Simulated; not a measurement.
# What a change does: single-point calculation on Sc

System: Sc (I4/mmm, 1 atom in the cell).
Method of run A: DFT r2SCAN, scalar-relativistic, plane waves, PAW, no spin polarisation.

The structure derives from an entry of the Crystallography Open Database. Text and figures count atoms from 1; the logs count them from 0 in places.

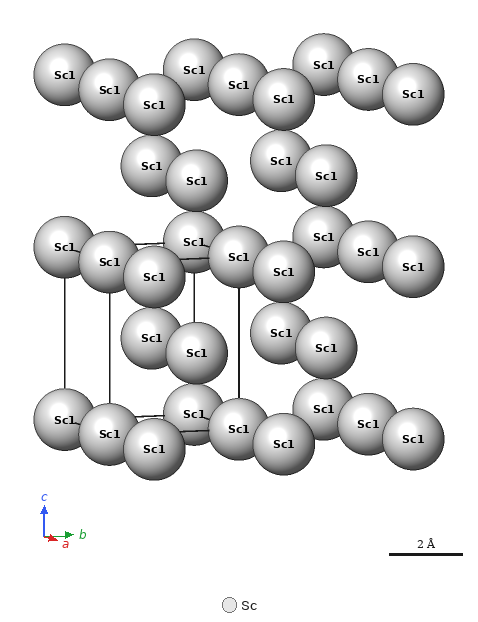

The structure (spheres-only view of the cell 2 times as large as that of the calculation, set on its symmetry axes, repeated 2 × 2 × 2, seen slightly off an axis; atoms are numbered from 1 in the order of the input).

### Input file, run A
```yaml
crystal:
  lattice:
    - [-1.879, 1.879, 2.3805]
    - [1.879, -1.879, 2.3805]
    - [1.879, 1.879, -2.3805]
  atoms:
    - { symbol: Sc, position: [0.0, 0.0, 0.0] }
basis:
  ecutwfc: 500
  fft_grid_basis: typed
kpoints:
  mp_grid: { grid: [12, 12, 12] }
hamiltonian:
  xc: r2scan
scf:
  occupations: { method: gaussian, width: 0.05 }
output:
  forces: true
  stress: true
  eigenvalues: true
  bader: true
  write_density: true
  volumetric_format: npy
  elf: true
```

Command:
```bash
dft run input.yaml --threads 1 --pin off --max-ram 2560MiB --backend cpu --events-out ev --progress --plain --runs-dir out
```

Hardware: 1 thread of Intel Xeon (Granite Rapids), 128 GiB of memory available, shared host.

### Output, shortened to warnings, some set-up lines, iterations and results (run A)
```
Basis set: ecut = 500 eV, 861 PW (Γ), exchange–correlation on 108×108×108 points (64 copies of the dense FFT grid, shifted against one another)
Symmetry: 16 space group operations
k-points: 163 of 1728
Initial density: superposition of atomic densities (neutral atoms: chi_scale 0, normalization atom), corrected by the library's trained network
[...]
SCF iter   1: F=—  HF=-2140.191814 eV  |F-HF|=—  |Δ(HF+E_count)|=         —  Δρ=1.14e-2  dr2=5.34e-2  dr2_τ=1.24e-3  ethr=1.77e-3  ⟨swp⟩=4.2  Hψ=9040  notcnv=0
SCF iter   2: F=—  HF=-2140.184852 eV  |F-HF|=—  |Δ(HF+E_count)|=   6.96e-3  Δρ=4.40e-3  dr2=9.54e-3  dr2_τ=3.62e-4  ethr=4.85e-4  ⟨swp⟩=2.0  Hψ=3595  notcnv=0  defer=51
SCF iter   3: F=—  HF=-2140.182886 eV  |F-HF|=—  |Δ(HF+E_count)|=   1.97e-3  Δρ=9.33e-4  dr2=1.74e-4  dr2_τ=3.94e-5  ethr=8.67e-5  ⟨swp⟩=2.8  Hψ=2876  notcnv=0  defer=51
SCF iter   4: F=—  HF=-2140.183065 eV  |F-HF|=—  |Δ(HF+E_count)|=   1.79e-4  Δρ=1.86e-4  dr2=6.07e-6  dr2_τ=5.62e-7  ethr=1.58e-6  ⟨swp⟩=3.0  Hψ=2729  notcnv=0  defer=51
SCF iter   5: F=—  HF=-2140.183073 eV  |F-HF|=—  |Δ(HF+E_count)|=   7.32e-6  Δρ=1.79e-5  dr2=4.67e-8  dr2_τ=1.04e-8  ethr=5.52e-8  ⟨swp⟩=3.0  Hψ=2484  notcnv=0  defer=51
SCF iter   6: F=-2140.183073 eV  HF=-2140.183073 eV  |F-HF|=5.92e-10  |Δ(HF+E_count)|=   1.42e-8  Δρ=3.46e-6  dr2=1.84e-9  dr2_τ=2.45e-10  ethr=4.24e-10  ⟨swp⟩=3.2  Hψ=6146  …
SCF 1 converged in 6 iterations: F = -2140.183073 eV  dr2 = 1.84e-9
SCF converged after 6 iterations
Free energy (F): -2140.183073 eV
Harris-Foulkes:  -2140.183073 eV  (|F-HF|=5.92e-10)
Internal energy: -2140.179559 eV  (E = F + TS)
E sigma→0 (E₀):  -2140.181316 eV
Entropy (-TS):   -0.003514 eV (-3.514 meV/atom)
Fermi energy:    6.233159 eV
--- Per-component energies (eV) ---
  E_band       = -220.751711
  E_kinetic    = 255.387897
  E_local      = -963.317315  (includes V_loc(G=0)·N_el)
  E_nonlocal   = 80.960593
  E_hartree    = 328.008036
  E_xc         = -98.045004
  E_vxc        = -138.577824  (∫ρ·V_xc dr)
  E_paw        = -963.372733  (= ΣΔE_a)
  E_vpaw       = -120.492277  (= ΣTr[D̂ρ^β])
  E_aug_tail   = 0.000005  (compensation charges beyond the density's cutoff)
  E_vtau       = 9.270418  (kinetic-family band-sum trace: ∫τ·v_τ [+ j·A + Jᵃ·Aᵃ] dr)
  E_ewald      = -779.562546
  E_core_change = -0.238492  (= ΣΔE_core)
  E_smearing   = -0.003514  (= −TS)
  E_closure    = 0.000000  (closes the sum)
  Σ components = -2140.183073   (vs F -2140.183073, Δ=0.00e0)
--- Forces (eV/Å), atoms counted from 1 ---
  atom   1  Sc    -0.00000000     0.00000000     0.00000000
  max |Σ_I F_I| component: 3.70e-32 eV/Å
--- Stress (GPa, compression-positive) ---
      -10.215333       0.000000       0.000000
        0.000000     -10.215333       0.000000
        0.000000       0.000000      -9.046966
  P = ⅓ Tr σ = -9.8259 GPa (-98.259 kbar)
--- Bader charges: 1 site ---
  site symbol  charge [e]  shift [e]
     0     Sc      0.0000     0.0000
  estimated error of the sums over rays = 7.4e-7 e
```

The input of run B differs as follows (lines with − go, lines with + come):
```diff
+total_charge: 0.1
-  elf: true
```

Predict how the results change.

The total energies belong to different systems, so their difference says nothing on which is more stable or more accurate. The pressure goes from −9.83 to −8.07 GPa. A charged cell is computed with a uniform neutralising background, so its energy and pressure depend on the cell and aren't those of a real crystal. The number of SCF iterations is the same.

### Output, shortened to warnings, some set-up lines, iterations and results (run B)
```
Basis set: ecut = 500 eV, 861 PW (Γ), exchange–correlation on 108×108×108 points (64 copies of the dense FFT grid, shifted against one another)
Symmetry: 16 space group operations
k-points: 163 of 1728
Initial density: superposition of atomic densities (neutral atoms scaled as one to the charged cell's electrons: chi_scale 0, normalization atom), corrected by the library's trained network
[...]
SCF iter   1: F=—  HF=-2140.801703 eV  |F-HF|=—  |Δ(HF+E_count)|=         —  Δρ=8.68e-3  dr2=2.22e-2  dr2_τ=1.20e-3  ethr=1.77e-3  ⟨swp⟩=4.2  Hψ=9082  notcnv=0
SCF iter   2: F=—  HF=-2140.803371 eV  |F-HF|=—  |Δ(HF+E_count)|=   1.67e-3  Δρ=3.56e-3  dr2=2.60e-3  dr2_τ=3.28e-4  ethr=2.03e-4  ⟨swp⟩=2.8  Hψ=3776  notcnv=0  defer=50
SCF iter   3: F=—  HF=-2140.806080 eV  |F-HF|=—  |Δ(HF+E_count)|=   2.71e-3  Δρ=9.10e-4  dr2=1.58e-4  dr2_τ=1.98e-5  ethr=2.39e-5  ⟨swp⟩=2.0  Hψ=2508  notcnv=0  defer=50
SCF iter   4: F=—  HF=-2140.806368 eV  |F-HF|=—  |Δ(HF+E_count)|=   2.88e-4  Δρ=6.63e-5  dr2=1.39e-6  dr2_τ=2.58e-7  ethr=1.45e-6  ⟨swp⟩=2.5  Hψ=2199  notcnv=0  defer=50
SCF iter   5: F=—  HF=-2140.806367 eV  |F-HF|=—  |Δ(HF+E_count)|=   1.19e-6  Δρ=1.94e-5  dr2=6.73e-8  dr2_τ=2.93e-9  ethr=1.27e-8  ⟨swp⟩=3.0  Hψ=2420  notcnv=0  defer=50
SCF iter   6: F=-2140.806367 eV  HF=-2140.806367 eV  |F-HF|=1.69e-9  |Δ(HF+E_count)|=   6.61e-8  Δρ=4.08e-6  dr2=3.21e-9  dr2_τ=1.06e-10  ethr=6.17e-10  ⟨swp⟩=2.9  Hψ=6120  …
SCF 1 converged in 6 iterations: F = -2140.806367 eV  dr2 = 3.21e-9
SCF converged after 6 iterations
Free energy (F): -2140.806367 eV
Harris-Foulkes:  -2140.806367 eV  (|F-HF|=1.69e-9)
Internal energy: -2140.802722 eV  (E = F + TS)
E sigma→0 (E₀):  -2140.804545 eV
Entropy (-TS):   -0.003645 eV (-3.645 meV/atom)
Fermi energy:    6.232826 eV
--- Per-component energies (eV) ---
  E_band       = -221.664891
  E_kinetic    = 254.168027
  E_local      = -962.589524  (includes V_loc(G=0)·N_el)
  E_nonlocal   = 80.486172
  E_hartree    = 327.332857
  E_xc         = -97.268717
  E_vxc        = -137.479359  (∫ρ·V_xc dr)
  E_paw        = -963.130503  (= ΣΔE_a)
  E_vpaw       = -120.142046  (= ΣTr[D̂ρ^β])
  E_aug_tail   = 0.000005  (compensation charges beyond the density's cutoff)
  E_vtau       = 9.226536  (kinetic-family band-sum trace: ∫τ·v_τ [+ j·A + Jᵃ·Aᵃ] dr)
  E_ewald      = -779.562546
  E_core_change = -0.238492  (= ΣΔE_core)
  E_smearing   = -0.003645  (= −TS)
  E_closure    = -0.000000  (closes the sum)
  E_deformation_potential = 1.233486  (in the stress; not in F)
  Σ components = -2140.806367   (vs F -2140.806367, Δ=0.00e0)
--- Forces (eV/Å), atoms counted from 1 ---
  atom   1  Sc    -0.00000000     0.00000000    -0.00000000
  max |Σ_I F_I| component: 3.39e-32 eV/Å
--- Stress (GPa, compression-positive) ---
       -8.422733       0.000000       0.000000
        0.000000      -8.422733       0.000000
        0.000000       0.000000      -7.354197
  P = ⅓ Tr σ = -8.0666 GPa (-80.666 kbar)
--- Bader charges: 1 site ---
  site symbol  charge [e]  shift [e]
     0     Sc      0.1000     0.0000
  estimated error of the sums over rays = 7.3e-7 e
```

### The two runs side by side

| quantity | run A | run B |
| --- | --- | --- |
| outcome | converged | converged |
| free energy per atom (eV) | −2140.1831 | −2140.8064 |
| energy per atom, smearing taken to zero (eV) | −2140.1813 | −2140.8045 |
| gap on the mesh (eV) | 0.00 | 0.00 |
| pressure (GPa) | −9.83 | −8.07 |
| largest force (eV/Å) | 0.000 | 0.000 |
| SCF iterations | 6 | 6 |
| irreducible k-points | 163 | 163 |
| plane waves at Γ | 861 | 861 |
| wall time (shared host) | 8.9 s | 7.4 s |

For run A: The cell is under a tension of 9.8 GPa at this level, so it is not at its volume of zero pressure.
